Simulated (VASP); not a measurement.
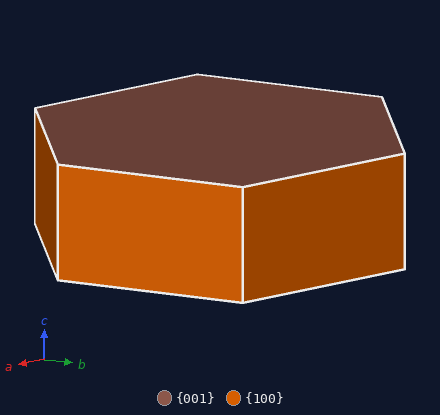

BC5, space group P3m1 (No. 156), a = 2.552 Å, b = 2.552 Å, c = 6.400 Å, α = 90.00°, β = 90.00°, γ = 120.00°. BFDH (Bravais–Friedel–Donnay–Harker) growth shape, computed from the cell and space group alone: each face lies at a distance from the centre proportional to 1/d(hkl), with d taken for the first order that the space group does not extinguish. It ignores bonding, solvent and kinetics. Origin: a cell listed in the Materials Project, as set up for an electronic-structure calculation. Forms under 0.4 % of the area are left out. Forms are taken in the Laue class: a face and its opposite count as one form.

Q: Which form makes up most of the surface, and how much?

A: {001}, with 2 faces and about 59 % of the area; its spacing is d = 6.400 Å.

Q: List the forms with their spacings and shares.

A:
```json
{"form": "{001}", "faces": "2", "d (Å)": "6.400", "share of area (%)": "59.2"}
{"form": "{100}", "faces": "6", "d (Å)": "2.210", "share of area (%)": "40.8"}
```

Run time: the PBE single point behind this (6 atoms in its input) took 50 s on one MPI rank of AMD EPYC 7R43 (Zen 3). Command: `mpirun -np 1 vasp_std > vasp.out`. The host was shared, so the time is rough.
